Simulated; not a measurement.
**Run report: Zn$_{16}$HO$_{16}$, geometry relaxation (part 6 of 6)**

Continued. System: Zn$_{16}$HO$_{16}$ (slab, 33 atoms in the cell). Method: DFT PBE+D3(BJ), scalar-relativistic, plane waves, PAW, spin-polarised; cutoff 420 eV, 6×6×1 k-mesh, Gaussian smearing of 0.05 eV, collinear spins. The structure derives from an entry of the Crystallography Open Database. The input holds or restrains some coordinates.

### Trajectory as extended XYZ, continued
```
33
Lattice="6.5097 0.0000 0.0000 -3.2549 5.6376 0.0000 0.0000 0.0000 27.5208" Properties=species:S:1:pos:R:3:forces:R:3 step=6 energy=-62202.27474
O     1.6274    0.9396    8.5000   -0.0186  -0.0107   1.4496
O     0.0000    3.7584    8.5000    0.0000   0.0000   1.4558
O     4.8823    0.9396    8.5000    0.0186  -0.0107   1.4496
O     3.2549    3.7584    8.5000    0.0000   0.0214   1.4496
Zn    0.0000    1.8792    9.1366    0.0000   0.0055  -2.1263
Zn   -1.6274    4.6980    9.1366    0.0047  -0.0027  -2.1263
Zn    3.2549    1.8792    9.1366    0.0000   0.0000  -2.0351
Zn    1.6274    4.6980    9.1366   -0.0047  -0.0027  -2.1263
O     0.0000    1.8792   11.1281    0.0000   0.1944   1.5769
O    -1.6274    4.6980   11.1281    0.1683  -0.0972   1.5769
O     3.2549    1.8792   11.1281    0.0000   0.0000   1.3527
O     1.6274    4.6980   11.1281   -0.1683  -0.0972   1.5769
Zn    1.6274    0.9396   11.7647    0.0626   0.0361  -0.9701
Zn    0.0000    3.7584   11.7647    0.0000   0.0000  -0.8581
Zn    4.8823    0.9396   11.7647   -0.0626   0.0361  -0.9701
Zn    3.2549    3.7584   11.7647    0.0000  -0.0723  -0.9701
O     1.6470    0.9509   13.8092   -0.0150  -0.0087   0.0780
O     0.0000    3.7584   14.1971    0.0000   0.0000  -0.0542
O     4.8627    0.9509   13.8092    0.0150  -0.0087   0.0780
O     3.2549    3.7358   13.8092    0.0000   0.0173   0.0780
Zn    0.0000    1.8207   14.3860    0.0000  -0.0516  -0.0343
Zn   -1.6781    4.7272   14.3860   -0.0447   0.0258  -0.0343
Zn    3.2549    1.8792   14.2862    0.0000   0.0000   0.1496
Zn    1.6781    4.7272   14.3860    0.0447   0.0258  -0.0343
O     0.0000    1.9106   17.0564    0.0000  -0.0961  -0.0046
O    -1.6003    4.6823   17.0564   -0.0832   0.0480  -0.0046
O     3.2549    1.8792   16.4545    0.0000   0.0000  -0.1587
O     1.6003    4.6823   17.0564    0.0832   0.0480  -0.0046
Zn    1.5823    0.9136   16.7472    0.0222   0.0128   0.1208
Zn    0.0000    3.7584   17.0155    0.0000   0.0000   0.1209
Zn    4.9274    0.9136   16.7472   -0.0222   0.0128   0.1208
Zn    3.2549    3.8105   16.7472    0.0000  -0.0257   0.1208
H     3.2549    5.6376   15.5162    0.0000   0.0000  -0.2432
33
Lattice="6.5097 0.0000 0.0000 -3.2549 5.6376 0.0000 0.0000 0.0000 27.5208" Properties=species:S:1:pos:R:3:forces:R:3 step=11 energy=-62202.31877
O     1.6274    0.9396    8.5000   -0.0208  -0.0120   1.4327
O     0.0000    3.7584    8.5000    0.0000   0.0000   1.4453
O     4.8823    0.9396    8.5000    0.0208  -0.0120   1.4327
O     3.2549    3.7584    8.5000    0.0000   0.0240   1.4327
Zn    0.0000    1.8792    9.1366    0.0000   0.0030  -2.1070
Zn   -1.6274    4.6980    9.1366    0.0026  -0.0015  -2.1070
Zn    3.2549    1.8792    9.1366    0.0000   0.0000  -1.9956
Zn    1.6274    4.6980    9.1366   -0.0026  -0.0015  -2.1070
O     0.0000    1.8792   11.1281    0.0000   0.1680   1.5629
O    -1.6274    4.6980   11.1281    0.1455  -0.0840   1.5629
O     3.2549    1.8792   11.1281    0.0000   0.0000   1.2987
O     1.6274    4.6980   11.1281   -0.1455  -0.0840   1.5629
Zn    1.6274    0.9396   11.7647    0.1232   0.0711  -0.8757
Zn    0.0000    3.7584   11.7647    0.0000   0.0000  -0.7809
Zn    4.8823    0.9396   11.7647   -0.1232   0.0711  -0.8757
Zn    3.2549    3.7584   11.7647    0.0000  -0.1423  -0.8757
O     1.6579    0.9572   13.8216   -0.0085  -0.0049   0.0148
O     0.0000    3.7584   14.1439    0.0000   0.0000   0.0081
O     4.8518    0.9572   13.8216    0.0085  -0.0049   0.0148
O     3.2549    3.7232   13.8216    0.0000   0.0098   0.0148
Zn    0.0000    1.8200   14.3647    0.0000  -0.0196  -0.0170
Zn   -1.6787    4.7276   14.3647   -0.0169   0.0098  -0.0170
Zn    3.2549    1.8792   14.3762    0.0000   0.0000   0.0285
Zn    1.6787    4.7276   14.3647    0.0169   0.0098  -0.0170
O     0.0000    1.9018   17.2032    0.0000   0.0040   0.0013
O    -1.6078    4.6867   17.2032    0.0034  -0.0020   0.0013
O     3.2549    1.8792   16.4957    0.0000   0.0000  -0.0079
O     1.6078    4.6867   17.2032   -0.0034  -0.0020   0.0013
Zn    1.5833    0.9141   16.8756   -0.0124  -0.0071  -0.0089
Zn    0.0000    3.7584   17.2407    0.0000   0.0000   0.0011
Zn    4.9264    0.9141   16.8756    0.0124  -0.0071  -0.0089
Zn    3.2549    3.8094   16.8756    0.0000   0.0143  -0.0089
H     3.2549    5.6376   15.5098    0.0000   0.0000  -0.0067
```

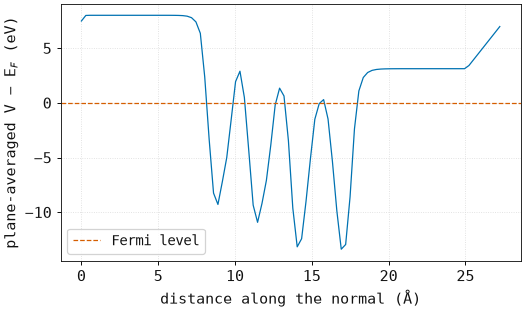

Figure 1. Plane average of the electrostatic potential energy of an electron across the cell, from the Fermi level. The vacuum level lies 3.12 eV above the Fermi level on the upper side and 8.00 eV on the lower.

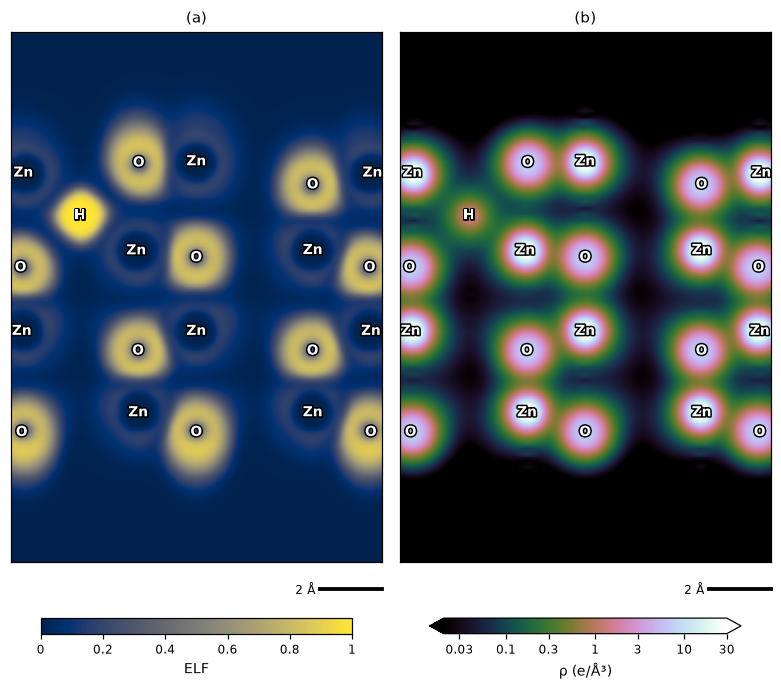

Figure 2. (a) electron localisation function; (b) valence charge density (pseudo) on the (110) plane of the calculation cell, a cut from vacuum to vacuum. Zn–O (1.86 Å): ρ at the midpoint is about 0.79 e/Å³; the ELF is about 0.30 at the midpoint (no shared pair; the contact is polar). Zn–O (1.93 Å): ρ at the midpoint is about 0.67 e/Å³; the ELF is about 0.25 at the midpoint (no shared pair; the contact is polar). Zn–O (1.97 Å): ρ is about 0.61 e/Å³ halfway; the ELF is about 0.25 at the midpoint (no shared pair; the contact is polar). Zn–O (2.06 Å): ρ is about 0.52 e/Å³ halfway; the ELF is about 0.20 at the midpoint; no shared pair; the contact is polar. The density dies away to nearly zero in the vacuum. In a PAW calculation such maps are meaningful between the atoms, not at the nuclei.

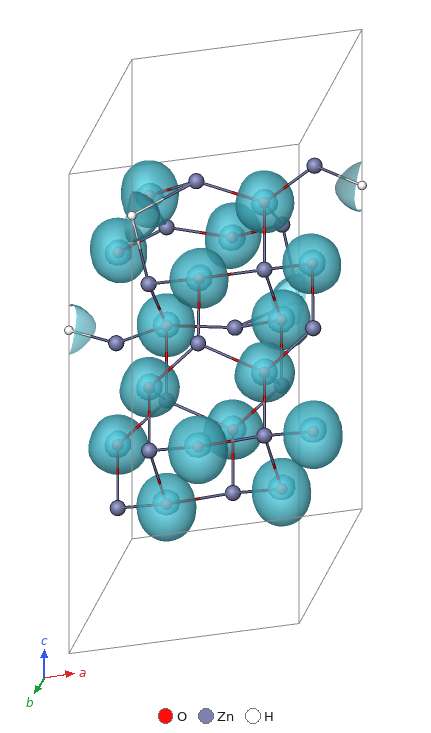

Figure 3. Isosurface of the electron localisation function at 0.7 (cyan), seen at an oblique angle. Only the valence region is drawn (cores and ρ < 0.01 e/Å³ removed). Sticks mark near contacts. Values along some short contacts: Zn–O (1.86 Å): the ELF is about 0.30 at the midpoint; a polar contact without a shared pair, in a metal.

### Key numbers

- outcome: converged under the restraints of the input
- electrons treated: 289
- free energy: −62202.3188 eV
- work function, top face: 3.12 eV
- work function, bottom face: 8.00 eV
- Fermi energy: −0.236 eV
- gap on the k-point mesh: none (metallic)
- net moment of the cell: 0.00 μB
- integrated absolute moment: 0.00 μB
- final volume: 1009.98 Å³
- work function (upper face): 3.12 eV
- largest force (length of the vector) at the end, held atoms and coordinates included: 2.107 eV/Å
- wall time: 22 min (CPU time 2.7 h)
- peak memory: 6.8 GiB

### Remarks

The electronic state found may not be the lowest one. Notes on the run: a screening estimate came out negative during mixing; starting moments were lost or changed; the exchange-correlation potential is rough where the density is thin.

Hardware used: 8 threads of Intel Xeon Platinum 8259CL (Skylake/Cascade Lake). The host was shared, and the program was a development build.
